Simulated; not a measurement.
# Geometry relaxation of Cd14Te17 (charge +1) (part 3 of 3)

Cd14Te17 (defect cell, 31 atoms in the cell, total charge +1); DFT PBE, scalar-relativistic, plane waves, PAW, spin-polarised; cutoff 420 eV, 2×2×2 k-mesh, Gaussian smearing of 0.01 eV, collinear spins. The structure derives from an entry of the Crystallography Open Database.

## Output, continued
```
  k-point 3 ↓: bands = ["-95.6912", "-95.6906", "-95.6860", "-95.6856", "-95.6822", "-95.6378", "-95.6376", "-95.6237", "-95.6234", "-95.6213", ... 123 levels left out ..., "-29.4058", "-29.4027", "-29.4020", "-29.3941", "-29.3939", "-29.3932", "-29.3914", "-29.3832", "-6.1898", "-4.4068", "-4.3586", "-4.3476", "-4.2693", "-4.2029", "-4.1783", "-4.1612", "-4.1244", "-4.1124", "-4.0915", "-4.0841", "-4.0568", "-3.9225", "-3.8155", "-3.8038", "-3.4165", "-1.7252", "-1.7188", "-1.7115", "-1.7060",
      "-1.7013", "-1.6971", "-1.6923", "-1.6863", "-1.6819", "-1.6782", "-1.6760", "-1.6682", "-1.6613", "-1.6566", "-1.6549", "-1.6482", "-1.6430", "-1.6397", "-1.6337", "-1.6321", "-1.6271", "-1.6226", "-1.6189", "-1.6131", "-1.6093", "-1.6042", "-1.5976", "-1.5899", "-1.5852", "-1.5811", "-1.5747", "-1.5708", "-1.5691", "-1.5654", "-1.5619", "-1.5576", "-1.5539", "-1.5515", "-1.5372", "-1.5330", "-1.5271", "-1.5260", "-1.5212", "-1.5174",
      "-1.5140", "-1.5124", "-1.5049", "-1.5038", "-1.5007", "-1.4970", "-1.4906", "-1.4819", "-1.4687", "-1.4646", "-1.4600", "-1.4566", "-1.4535", "-1.4523", "-1.4260", "-1.3744", "-1.3267", "-1.2806", "-1.2702", "-1.2361", "-1.1695", "-1.1531", "-1.1431", "-1.1129", "-1.0950", "-1.0859", "2.1388", "2.2358", "2.2730", "2.4373", "2.4911", "2.5620", "2.5782", "2.6033", "2.6812", "2.8446", "2.9123", "3.0080", "3.0963", "3.3309",
      "3.4695", "3.5191", "4.1124", "4.1948", "4.2368", "4.3222", "4.3903", "4.5513", "4.6350", "4.6744", "4.7106", "4.8430", "4.9183", "4.9444", "4.9847", "5.0048", "5.0246", "5.0448", "5.0812", "5.1165", "5.1588", "5.1889", "5.3009", "5.4086", "5.4771", "5.5685", "5.6165", "5.6817", "5.7027", "5.7897", "5.8154", "6.0451", "6.0736", "6.1488", "7.1420", "7.3436", "7.5540", "8.2652", "8.7574", "8.8016",
      "8.8595", "8.9789", "9.0517", "9.1990", "9.2863", "9.3707", "9.4605", "9.5570", "9.6235", "9.7396", "9.7693", "9.8003", "9.9369", "9.9757", "10.3712", "10.4783", "10.5849", "10.6946", "10.7194", "11.0441", "11.1166", "11.1846", "11.2186", "11.2798", "11.3454", "11.4204", "11.5014", "11.6067", "11.6276", "11.6735", "11.6907", "11.7463", "11.7811", "11.8285", "11.8786", "11.9028", "12.0095", "12.1516", "12.1891", "12.2383",
      "12.4621", "12.5093", "12.7246", "12.8078", "12.9650", "13.0352", "13.1125", "13.2273", "13.3094", "13.3732", "13.5294"]
--- Relaxed structure (2 steps of the walk, 2 accepted, 0 SCFs on fresh bases) ---
  F+E_penalty+E_count = -234239.04311956 eV   max|allowed force component| = 1.638e-2 eV/Å
  atoms:
    - { symbol: Cd, position: [0.7616572830999999, 0.2542081779, -0.0013993922999999686] }
    - { symbol: Cd, position: [0.7553359928, 0.00333421559999994, 0.2529945135] }
    - { symbol: Cd, position: [0.5078484369, 0.5089103544, 0.0087899574] }
    - { symbol: Cd, position: [0.4868247221, 0.23742453110000003, 0.2246955568] }
    - { symbol: Cd, position: [0.4971214993, -0.012321112399999973, 0.4981069] }
    - { symbol: Cd, position: [0.25346053059999996, 0.7625370321, -0.0015433101000000282] }
    - { symbol: Cd, position: [0.2368385469, 0.48753826899999997, 0.2248498424] }
    - { symbol: Te, position: [0.24875938719999996, 0.24962574939999999, 0.5022052087] }
    - { symbol: Cd, position: [0.250478294, -0.012283147600000016, 0.7581332122999999] }
    - { symbol: Cd, position: [0.002440933199999995, 0.754516557, 0.25257970330000007] }
    - { symbol: Cd, position: [-0.01349341649999999, 0.4977633628, 0.4978607913] }
    - { symbol: Cd, position: [-0.01297761180000001, 0.25127792769999996, 0.758325661] }
    - { symbol: Cd, position: [0.7493817198999999, 0.7503265885000001, 0.5111146128] }
    - { symbol: Cd, position: [0.7536644926, 0.5157241008, 0.7540988674] }
    - { symbol: Cd, position: [0.5150269173000002, 0.7544376125000001, 0.7543837156] }
    - { symbol: Te, position: [0.007760834600000002, 0.008298036500000008, 0.2363578209] }
    - { symbol: Te, position: [0.7465769865, 0.24734546159999996, 0.24407437159999998] }
    - { symbol: Te, position: [0.7505381609, -0.000861480799999953, 0.49882213319999996] }
    - { symbol: Te, position: [0.5002417133, 0.5009412850999999, 0.2531197934] }
    - { symbol: Te, position: [0.5091997608, 0.2473071965, 0.49504404979999994] }
    - { symbol: Te, position: [0.5014824587999999, 0.0004399476000000041, 0.7519118754] }
    - { symbol: Te, position: [0.24685229900000003, 0.7473528247, 0.24406565369999997] }
    - { symbol: Te, position: [0.24637484009999994, 0.5098665949999999, 0.49520519949999997] }
    - { symbol: Te, position: [0.24668862520000004, 0.24761039600000004, 0.7625408657] }
    - { symbol: Te, position: [0.2232132929, -0.001813366599999991, -0.0036360433000000164] }
    - { symbol: Te, position: [-0.001859608800000051, 0.7513300001999998, 0.49871562989999996] }
    - { symbol: Te, position: [-0.00020102800000000587, 0.5022724171000001, 0.7519585704] }
    - { symbol: Te, position: [-0.0025579588999999764, 0.22427903229999996, -0.0033848449999999974] }
    - { symbol: Te, position: [0.7732358432999998, 0.7739833381, 0.7733381305] }
    - { symbol: Te, position: [0.7524623333999998, 0.5035085785999999, 0.00025205240000000795] }
    - { symbol: Te, position: [0.5030347823, 0.7537528064999999, 0.0006727498000000109] }
--- Löwdin populations: 31 sites ---
  site symbol       q [e]    m [muB]
     0     Cd     18.8866    -0.0000
     1     Cd     18.8822    -0.0006
     2     Cd     18.8809    -0.0005
     3     Cd     18.8901     0.0001
     4     Cd     18.8795    -0.0004
     5     Cd     18.8866    -0.0000
     6     Cd     18.8901     0.0001
     7     Te     15.5322    -0.0007
     8     Cd     18.8863    -0.0006
     9     Cd     18.8826    -0.0006
    10     Cd     18.8798    -0.0004
    11     Cd     18.8861    -0.0006
    12     Cd     18.8818    -0.0006
    13     Cd     18.8878    -0.0005
    14     Cd     18.8879    -0.0005
    15     Te     16.3768     0.0558
    16     Te     16.8674     0.0338
    17     Te     16.8766     0.0181
    18     Te     16.8668     0.0382
    19     Te     16.5616     0.0669
    20     Te     16.8685     0.0345
    21     Te     16.8673     0.0339
    22     Te     16.5607     0.0665
    23     Te     16.5767     0.0528
    24     Te     16.7220     0.1597
    25     Te     16.8766     0.0180
    26     Te     16.8685     0.0348
    27     Te     16.7221     0.1604
    28     Te     16.7382     0.1640
    29     Te     16.8712     0.0295
    30     Te     16.8712     0.0295
  spilling = 0.005422 (of n_electrons = 551.000000)
```

## Trajectory as extended XYZ (Å, eV, eV/Å), 2 frames, from step=1 to step=2
```
31
Lattice="-6.6174 6.6174 -6.6174 -6.6174 -6.6174 6.6174 6.6174 6.6174 6.6174" Properties=species:S:1:pos:R:3:forces:R:3 step=1 energy=-234239.04312
Cd   -6.7316    3.3487   -3.3672    0.0035   0.0064  -0.0019
Cd   -3.3462    6.6504   -3.3021    0.0025  -0.0062  -0.0002
Cd   -6.6701    0.0511    0.0652   -0.0002  -0.0020  -0.0043
Cd   -3.3057    3.1373   -0.1635    0.0117  -0.0066   0.0082
Cd    0.0881    6.6673   -0.0750    0.0056  -0.0043  -0.0045
Cd   -6.7334   -3.3790    3.3585    0.0039  -0.0031   0.0103
Cd   -3.3056   -0.1711    3.1469    0.0080   0.0101  -0.0009
Te    0.0253    3.3175    3.3290   -0.0098   0.0017  -0.0012
Cd    3.4406    6.7556    3.2781    0.0010  -0.0039   0.0131
Cd   -3.3377   -3.3054    6.6482   -0.0130  -0.0155   0.0091
Cd    0.0899   -0.0886    6.6777    0.0039  -0.0012   0.0016
Cd    3.4412    3.2694    6.7668    0.0015   0.0093  -0.0034
Cd   -6.5419    3.3760    3.3885   -0.0124   0.0075   0.0086
Cd   -3.4099    6.5647    3.4156   -0.0010   0.0063   0.0022
Cd   -3.4085    3.4078    6.5763   -0.0013   0.0011   0.0022
Te    1.4578    1.5605    1.5676    0.0106  -0.0007  -0.0164
Te   -4.9620    4.9187   -1.6885   -0.0044   0.0021  -0.0041
Te   -1.6600    8.2732   -1.6714    0.0003   0.0024  -0.0044
Te   -4.9502    1.6704    1.6796    0.0042  -0.0016  -0.0018
Te   -1.7302    5.0089    1.5429   -0.0023  -0.0038  -0.0050
Te    1.6543    8.2913    1.6601   -0.0019   0.0006   0.0009
Te   -4.9640   -1.6969    4.9271   -0.0071   0.0011   0.0002
Te   -1.7274    1.5333    5.0206   -0.0078  -0.0052  -0.0038
Te    1.7751    5.0399    5.0521    0.0107   0.0110   0.0060
Te   -1.4891    1.4650   -1.5131   -0.0062   0.0067  -0.0073
Te   -1.6593   -1.6839    8.2843    0.0048   0.0029   0.0016
Te    1.6536    1.6509    8.3010   -0.0021  -0.0028   0.0004
Te   -1.4896   -1.5235    1.4787   -0.0010  -0.0073   0.0015
Te   -5.1211    5.1125    5.1224    0.0029  -0.0058  -0.0036
Te   -8.3096    1.6491   -1.6458   -0.0011  -0.0036  -0.0002
Te   -8.3122   -1.6546    1.6635   -0.0036   0.0045  -0.0029
31
Lattice="-6.6174 6.6174 -6.6174 -6.6174 -6.6174 6.6174 6.6174 6.6174 6.6174" Properties=species:S:1:pos:R:3:forces:R:3 step=2 energy=-234239.04312
Cd   -6.7316    3.3487   -3.3672    0.0034   0.0064  -0.0020
Cd   -3.3462    6.6504   -3.3021    0.0025  -0.0062  -0.0002
Cd   -6.6701    0.0511    0.0652   -0.0001  -0.0020  -0.0043
Cd   -3.3057    3.1373   -0.1635    0.0117  -0.0066   0.0083
Cd    0.0881    6.6673   -0.0750    0.0056  -0.0043  -0.0045
Cd   -6.7334   -3.3790    3.3585    0.0038  -0.0031   0.0103
Cd   -3.3056   -0.1711    3.1469    0.0080   0.0101  -0.0009
Te    0.0253    3.3175    3.3290   -0.0098   0.0016  -0.0012
Cd    3.4406    6.7556    3.2781    0.0010  -0.0039   0.0131
Cd   -3.3377   -3.3054    6.6482   -0.0130  -0.0155   0.0092
Cd    0.0899   -0.0886    6.6777    0.0039  -0.0012   0.0016
Cd    3.4412    3.2694    6.7668    0.0015   0.0093  -0.0035
Cd   -6.5419    3.3760    3.3885   -0.0124   0.0076   0.0087
Cd   -3.4099    6.5647    3.4156   -0.0010   0.0062   0.0022
Cd   -3.4085    3.4078    6.5763   -0.0013   0.0011   0.0021
Te    1.4578    1.5605    1.5676    0.0104  -0.0007  -0.0164
Te   -4.9620    4.9187   -1.6885   -0.0044   0.0020  -0.0041
Te   -1.6600    8.2732   -1.6714    0.0003   0.0024  -0.0043
Te   -4.9502    1.6704    1.6796    0.0043  -0.0017  -0.0019
Te   -1.7302    5.0089    1.5429   -0.0023  -0.0038  -0.0050
Te    1.6543    8.2913    1.6601   -0.0019   0.0006   0.0009
Te   -4.9640   -1.6969    4.9271   -0.0071   0.0011   0.0002
Te   -1.7274    1.5333    5.0206   -0.0078  -0.0052  -0.0039
Te    1.7751    5.0399    5.0521    0.0107   0.0110   0.0061
Te   -1.4891    1.4650   -1.5131   -0.0061   0.0068  -0.0075
Te   -1.6593   -1.6839    8.2843    0.0048   0.0029   0.0015
Te    1.6536    1.6509    8.3010   -0.0021  -0.0027   0.0003
Te   -1.4896   -1.5235    1.4787   -0.0009  -0.0075   0.0016
Te   -5.1211    5.1125    5.1224    0.0028  -0.0057  -0.0036
Te   -8.3096    1.6491   -1.6458   -0.0010  -0.0036  -0.0002
Te   -8.3122   -1.6546    1.6635   -0.0035   0.0045  -0.0029
```

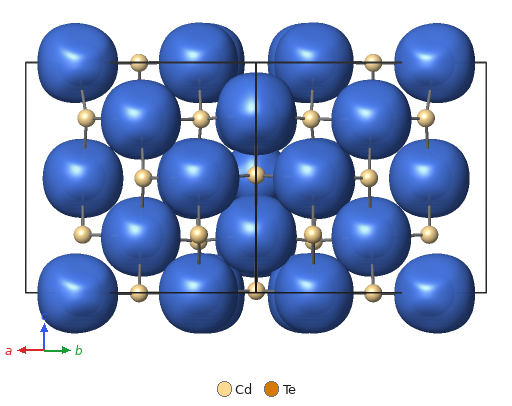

Isosurface of the ELF at 0.5 (blue), seen along [110]. Only the valence region is drawn (cores and ρ < 0.01 e/Å³ removed). Sticks mark near contacts. The outline is the calculation cell. Profiles from the grid: Cd–Te (2.81 Å): the ELF is about 0.50 at the midpoint. Te–Te (2.87 Å): the ELF peaks at about 0.60 between the atoms. The fields are those of the smooth PAW valence density.

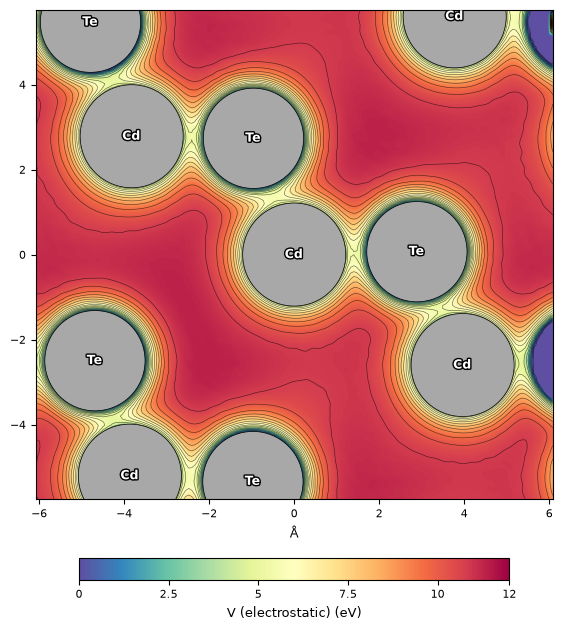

Electrostatic potential energy of an electron on the (100) plane of the calculation cell. Grey discs, where drawn, cover atomic cores. The section cuts through Cd and Te sites. Outside the cores the potential energy rises away from the atoms and is highest about 2.6 Å from the nearest atoms; outside the discs it spans about 11 eV, and its zero is arbitrary.

Timing: the PBE relaxation behind this (31 atoms in its input) took 3.4 min on 8 threads of Intel Xeon Platinum 8488C (Sapphire Rapids), with a peak memory of 12 GiB. Command: `dft run input.yaml --threads 8 --pin off --max-ram 22528MiB --backend cpu --events-out ev --progress --plain --runs-dir out`. The host was shared, so the time is rough. The program was a development build.
